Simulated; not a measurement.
Run report: CoSi2, band-structure calculation

System: CoSi2 (Fm-3m, 3 atoms in the cell).
Method: DFT PBEsol, scalar-relativistic, plane waves, PAW, no spin polarisation.

The structure derives from an entry of the Crystallography Open Database. Figures and captions count atoms from 1; the log counts them from 0 in places.

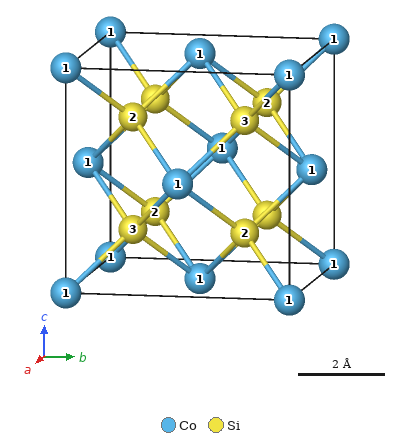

Fig. 1: The input geometry (ball-and-stick view of the cell 4 times as large as that of the calculation, set on its symmetry axes, seen slightly off an axis; atoms are numbered from 1 in the order of the input). Near neighbours in the crystal (not all of them lie inside the picture): Co has 8 Si at 2.30 Å; Si has 4 Co at 2.30 Å.

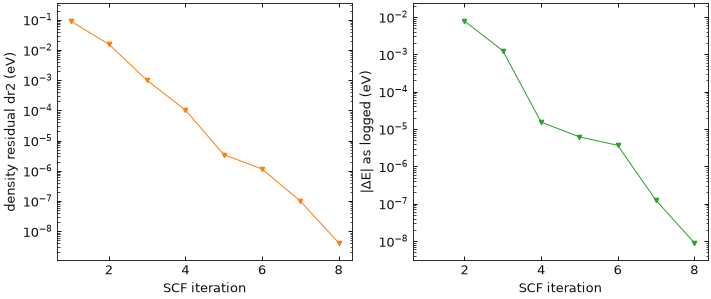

Fig. 2: Convergence of the self-consistent field: density residual dr2 and size of the energy change against the SCF iteration. The residual falls at every step.

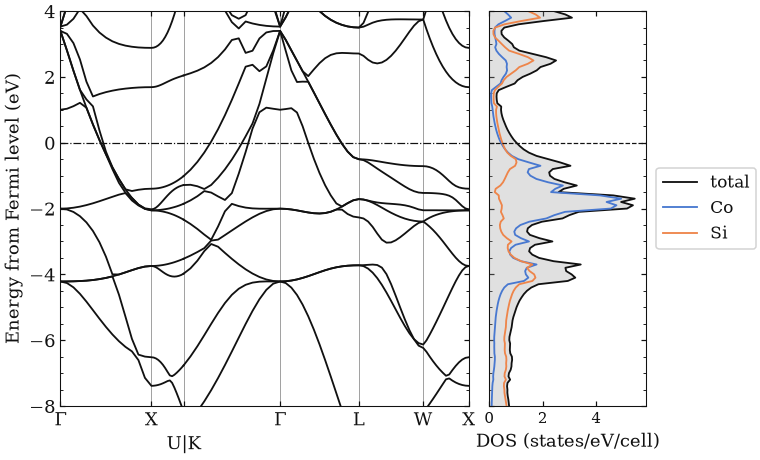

Fig. 3: Band structure along Γ–X–U|K–Γ–L–W–X and density of states (projected on Löwdin-orthogonalised atomic shells), with energies from the Fermi level. Bands cross the Fermi level: a metal at this level of theory.

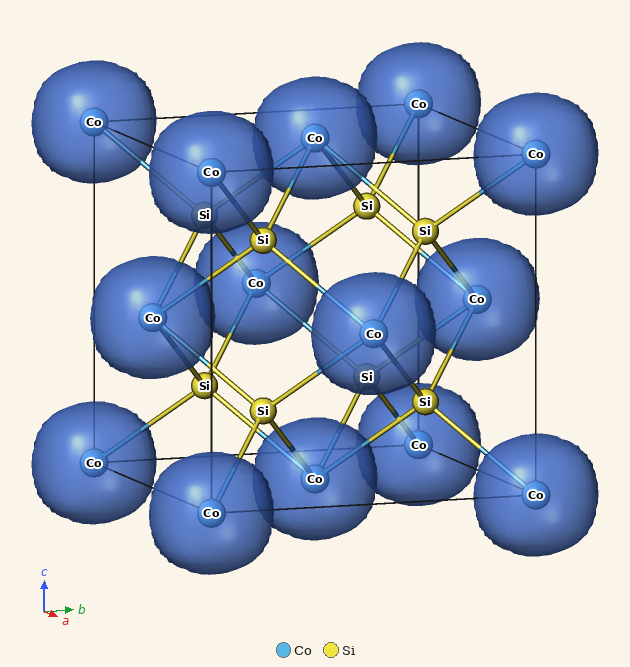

Fig. 4: Isosurface of the valence electron density at 0.6 e/Å³ (blue), seen slightly off an axis. Sticks mark near contacts. The outline is the cell set on symmetry axes. At this value the density breaks into separate islands; it holds about 60 % of the electrons treated as valence (semicore included). It is pinched off along the Co–Si (2.30 Å) contacts. On the grid the lowest density along these lines, outside the cores, is 0.48 e/Å³ (Co–Si, 2.30 Å). The fields are those of the smooth PAW valence density.

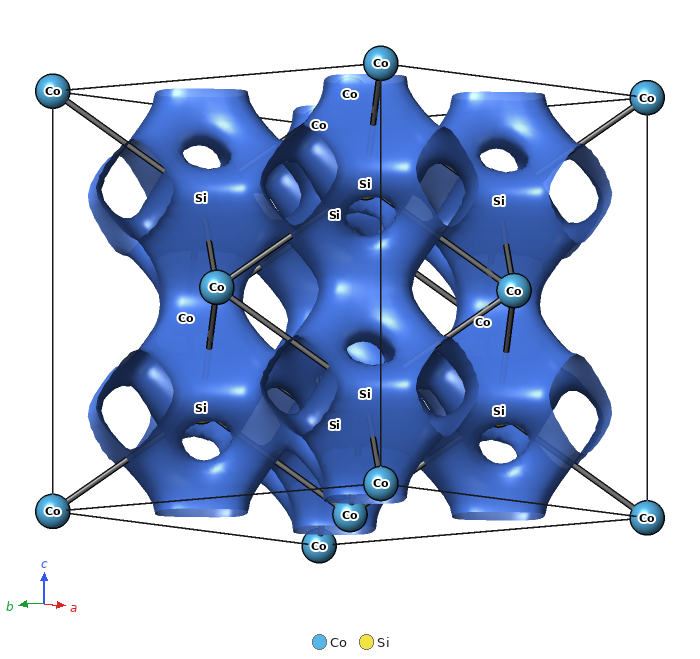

Fig. 5: Isosurface of the electron localisation function at 0.5 (blue), seen at an oblique angle. Core shells and regions of very low density are left out. Sticks mark near contacts. The outline is the cell set on symmetry axes. Values along the shortest contacts: Co–Si (2.30 Å): the ELF is about 0.50 at the midpoint.

These pictures come from the run below.

### The input
```yaml
crystal:
  lattice:
    - [0.0, 2.6562384327, 2.6562384327]
    - [2.6562384327, 0.0, 2.6562384327]
    - [2.6562384327, 2.6562384327, 0.0]
  atoms:
    - { symbol: Co, position: [0.0, 0.0, 0.0] }
    - { symbol: Si, position: [0.25, 0.25, 0.25] }
    - { symbol: Si, position: [0.75, 0.75, 0.75] }
basis:
  ecutwfc: 420
kpoints:
  mp_grid: { grid: [14, 14, 14] }
  band_path:
    path:
      - [[0.0, 0.0, 0.0], [0.5, 0.0, 0.5], [0.625, 0.25, 0.625]]
      - [[0.375, 0.375, 0.75], [0.0, 0.0, 0.0], [0.5, 0.5, 0.5], [0.5, 0.25, 0.75], [0.5, 0.0, 0.5]]
    npoints: 14
hamiltonian:
  xc: pbesol
scf:
  occupations: { method: gaussian, width: 0.1 }
  n_extra_bands: 7
output:
  forces: true
  stress: true
  eigenvalues: true
  populations: true
  dos: { projected: true, de: 0.02, nscf_kmesh: { grid: [21, 21, 21] } }
  bader: true
  write_density: true
  write_potential: true
  elf: true
  volumetric_format: npy
```

Command:
```bash
dft run input.yaml --threads 1 --pin off --max-ram 2560MiB --backend cpu --events-out ev --progress --plain --runs-dir out
```

### Log
```
scf.n_extra_bands = 7 over 13 filled bands (N_el = 25.0): the run solves 20 bands
Engine: dft, x86_64-unknown-linux-gnu
Pseudopotentials: kind: paw
Pseudopotential: Co, paw, valence charge 17, recommended cutoff 420 eV (normal), Co.paw
Pseudopotential: Si, paw, valence charge 4, recommended cutoff 420 eV (normal), Si.paw
Functional definition: PBEsol
  exchange = pbesol_x
  correlation = pbesol_c
Crystal: 3 atoms, lattice volume = 37.483 Å³
Basis set: ecut = 420 eV, 725 PW (Γ), exchange–correlation on 54×54×54 points (8 copies of the dense FFT grid, shifted against one another)
Bands: 20, of which v1, the nominal top of the filled ones, is band 13 counted from 1 (12 counted from 0)
Symmetry: 48 space group operations
Space group: Fm-3m (ITA 225), of the structure as read, at distance tolerance 3.3e-5 Å
k-points: 104 of 2744
Non-local potential: Co, projectors of the file, l = 0: 3, l = 1: 2, l = 2: 3, l = 3: 1
Non-local potential: Si, projectors of the file, l = 0: 2, l = 1: 2, l = 2: 2
PAW form: soft (Blöchl's): semilocal exchange-correlation on the pseudo side does not see the compensation charge
PAW frozen core: Co, regenerated for the run's functional, and the local potential with it (the file was generated under x = pbe(κ = 0.804, μ = 0.2195149727645171), c = pbe(β = 0.06672455060314922))
PAW frozen core: Si, regenerated for the run's functional, and the local potential with it (the file was generated under x = pbe(κ = 0.804, μ = 0.2195149727645171), c = pbe(β = 0.06672455060314922))
PAW one-centre angular grid: Co, 590 points (default); XC on 64 Gauss nodes
PAW one-centre angular grid: Si, 110 points (default); XC on 64 Gauss nodes
Initial density: superposition of atomic densities (neutral atoms: chi_scale 0, normalization atom), corrected by the library's trained network
Initial wavefunctions: pseudopotential atomic-orbital guess
Functional: x = pbesol(κ = 0.804, μ = 0.12345679012345678), c = pbesol(β = 0.046)
SCF iter   1: F=—  HF=-6337.732027 eV  |F-HF|=—  |Δ(HF+E_count)|=         —  Δρ=1.86e-2  dr2=9.04e-2  ethr=1.77e-3  ⟨swp⟩=5.1  Hψ=10460  notcnv=0  defer=8
preconditioner: auto → Kerker (q_TF=auto, 2.550 Å⁻¹)  [metal: Δε(μ)=0.037 eV  Ē_g=10.316 eV  σ=0.100 eV  W_gap=0.21  n_scr=14 (ndim 8)  ℏωp=25.0 eV  f_vac=0.002  D(μ)=1.01/eV (n_scr^D=8)]
SCF iter   2: F=—  HF=-6337.724289 eV  |F-HF|=—  |Δ(HF+E_count)|=   7.74e-3  Δρ=6.72e-3  dr2=1.55e-2  ethr=3.62e-4  ⟨swp⟩=2.0  Hψ=3205  notcnv=0  defer=42
SCF iter   3: F=—  HF=-6337.723039 eV  |F-HF|=—  |Δ(HF+E_count)|=   1.25e-3  Δρ=1.17e-3  dr2=9.84e-4  ethr=6.21e-5  ⟨swp⟩=1.1  Hψ=1865  notcnv=0  defer=42
SCF iter   4: F=—  HF=-6337.723054 eV  |F-HF|=—  |Δ(HF+E_count)|=   1.53e-5  Δρ=4.37e-4  dr2=1.03e-4  ethr=3.93e-6  ⟨swp⟩=2.7  Hψ=2778  notcnv=0  defer=42
SCF iter   5: F=—  HF=-6337.723061 eV  |F-HF|=—  |Δ(HF+E_count)|=   6.15e-6  Δρ=8.60e-5  dr2=3.45e-6  ethr=4.11e-7  ⟨swp⟩=2.3  Hψ=2451  notcnv=0  defer=42
SCF iter   6: F=—  HF=-6337.723057 eV  |F-HF|=—  |Δ(HF+E_count)|=   3.66e-6  Δρ=7.64e-5  dr2=1.14e-6  ethr=1.38e-8  ⟨swp⟩=2.0  Hψ=3139  notcnv=0  defer=42
SCF iter   7: F=—  HF=-6337.723057 eV  |F-HF|=—  |Δ(HF+E_count)|=   1.24e-7  Δρ=1.88e-5  dr2=1.00e-7  ethr=4.54e-9  ⟨swp⟩=2.6  Hψ=2852  notcnv=0  defer=42
SCF iter   8: F=-6337.723057 eV  HF=-6337.723057 eV  |F-HF|=3.05e-9  |Δ(HF+E_count)|=   9.06e-9  Δρ=3.89e-6  dr2=4.17e-9  ethr=4.00e-10  ⟨swp⟩=11.0  Hψ=12016  notcnv=0
SCF 1 converged in 8 iterations: F = -6337.723057 eV  dr2 = 4.17e-9
  greatest PAW one-centre occupation: 1.000 electrons in one spin orbital (limit 2), on the Co atom at site 0 (counted from 0), in its partial waves of l = 1
NSCF: frozen V_eff on 86 k-points
NSCF: frozen V_eff on 286 k-points
SCF converged after 8 iterations
Free energy (F): -6337.723057 eV
Harris-Foulkes:  -6337.723057 eV  (|F-HF|=3.05e-9)
Internal energy: -6337.717943 eV  (E = F + TS)
E sigma→0 (E₀):  -6337.720500 eV
Entropy (-TS):   -0.005114 eV (-1.705 meV/atom)
Fermi energy:    13.195055 eV
--- Per-component energies (eV) ---
  E_band       = -276.962410
  E_kinetic    = 549.734385
  E_local      = -4069.606477  (includes V_loc(G=0)·N_el)
  E_nonlocal   = 503.771797
  E_hartree    = 1770.342007
  E_xc         = -272.858454
  E_vxc        = -305.924869  (∫ρ·V_xc dr)
  E_paw        = -2481.871886  (= ΣΔE_a)
  E_vpaw       = -495.616099  (= ΣTr[D̂ρ^β])
  E_aug_tail   = 0.000074  (compensation charges beyond the density's cutoff)
  E_ewald      = -2337.480929
  E_core_change = 0.251541  (= ΣΔE_core)
  E_smearing   = -0.005114  (= −TS)
  E_closure    = -0.000000  (closes the sum)
  Σ components = -6337.723057   (vs F -6337.723057, Δ=0.00e0)
--- Forces (eV/Å), atoms counted from 1 ---
  atom   1  Co    -0.00000000    -0.00000000     0.00000000
  atom   2  Si     0.00000000     0.00000000    -0.00000000
  atom   3  Si     0.00000000    -0.00000000     0.00000000
  max |Σ_I F_I| component: 2.78e-17 eV/Å
--- Stress (GPa, compression-positive) ---
       -0.019039       0.000000       0.000000
       -0.000000      -0.019039      -0.000000
        0.000000       0.000000      -0.019039
  P = ⅓ Tr σ = -0.0190 GPa (-0.190 kbar)
--- Band table (eV; the first three rows and the last of 104) ---
  k-point 0: bands = ["-81.3112", "-44.7711", "-44.7711", "-44.7711", "-0.1429", "8.9788", "8.9788", "8.9788", "11.1920", "11.1920", "14.1983", "16.5930", "16.5930", "16.5930", "16.7253", "16.7253", "16.7253", "18.9319", "18.9319", "18.9319"]
  k-point 1: bands = ["-81.3112", "-44.7713", "-44.7712", "-44.7712", "-0.0637", "8.7918", "9.0071", "9.0071", "11.1671", "11.1671", "14.2454", "15.3944", "16.0022", "16.0022", "17.3509", "17.3509", "18.0049", "18.6502", "18.6502", "18.7810"]
  k-point 2: bands = ["-81.3112", "-44.7717", "-44.7712", "-44.7712", "0.1727", "8.2759", "9.0870", "9.0870", "11.1074", "11.1074", "13.6966", "15.0518", "15.3693", "15.3693", "17.7164", "17.7164", "18.4224", "18.5543", "18.5543", "19.2238"]
  k-point 103: bands = ["-81.3111", "-44.7732", "-44.7729", "-44.7722", "4.7546", "5.2658", "6.6952", "7.3659", "10.6414", "10.9186", "11.1430", "11.6666", "12.4536", "16.3692", "17.5918", "18.4673", "20.4387", "22.8962", "24.2877", "25.7601"]
--- Löwdin populations: 3 sites ---
  site symbol       q [e]
     0     Co     16.7373
     1     Si      3.9577
     2     Si      3.9577
  spilling = 0.013894 (of n_electrons = 25.000000)
--- Bader charges: 3 sites ---
  site symbol  charge [e]  shift [e]
     0     Co     -1.1450     0.0024
     1     Si      0.5725     0.0012
     2     Si      0.5725     0.0012
  estimated error of the sums over rays = 2.5e-4 e
```

### File bader_charges.tsv
```
# site	symbol	x_ang	y_ang	z_ang	partial_charge_e	electrons	volume_ang3	relative_density_drop	shared_charge_e	partial_wave_shift_e
# quadrature_error_electrons = 2.5e-4
0	Co	0.0000	0.0000	0.0000	-1.14497	28.14497	13.45	-	-1.14497	0.00243
1	Si	1.3281	1.3281	1.3281	0.57248	13.42752	12.02	-	0.57248	0.00122
2	Si	3.9844	3.9844	3.9844	0.57249	13.42751	12.02	-	0.57249	0.00122
```

### Results in brief

```json
{"quantity": "outcome", "value": "converged"}
{"quantity": "space group (tolerance 0.01 Å)", "value": "Fm-3m (225)"}
{"quantity": "electrons treated", "value": "25"}
{"quantity": "free energy", "value": "−6337.7231 eV"}
{"quantity": "Fermi energy", "value": "13.195 eV"}
{"quantity": "gap on the k-point mesh", "value": "none (metallic)"}
{"quantity": "pressure", "value": "−0.02 GPa"}
{"quantity": "largest force (length of the vector)", "value": "under 0.001 eV/Å"}
{"quantity": "hardware", "value": "1 thread of AMD EPYC (Zen 3), 192 GiB of memory available, shared host"}
{"quantity": "wall time", "value": "83 s"}
{"quantity": "peak memory", "value": "0.43 GiB"}
```

### Notes

The run has no spin polarisation, so a magnetic state may lie lower.
